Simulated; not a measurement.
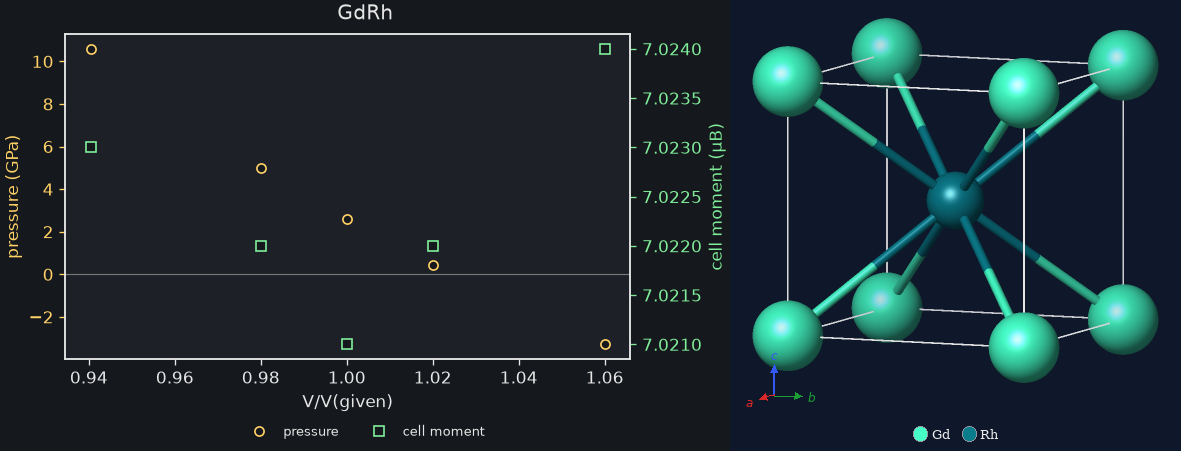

Figure. Pressure and cell moment against V/V(given) for GdRh, space group Pm-3m (No. 221). The conventional cell is drawn beside the plot.

V(given) is 20.27 Å³/atom.

The pressure falls from 10.6 GPa at V/V(given) 0.941 to −3.3 GPa at 1.060, and changes sign near 1.025. The cell moment stays at about 7.022 μB. The volume at zero pressure from a fit of the pressures is 20.8 Å³/atom. The bulk modulus from that fit is 104 GPa.

Calculation: periodic Kohn-Sham DFT of a crystal at fixed atoms, scaled to the stated factor times the given cell; pressure positive in compression. Level: PBE, collinear spin. The state reached is ferromagnetic.

```tsv
setting	value
method	frozen-core PAW
relativity	scalar
k mesh	11×11×11
occupations	Fermi–Dirac
smearing width	0.03 eV
wave cutoff	420 eV
PAW set	soft_2
```

Cell as given: a = 3.435 Å, b = 3.435 Å, c = 3.435 Å, α = 90.00°, β = 90.00°, γ = 90.00°; 2 atoms.

Note: no spin-orbit coupling on heavy atoms; open f shell, the state may not be the lowest.

Run times: 5 timed runs behind this (inputs of 2 atoms) took 12 to 24 s of wall time each (median 12 s), on one thread (processor not recorded). The program was a development build.
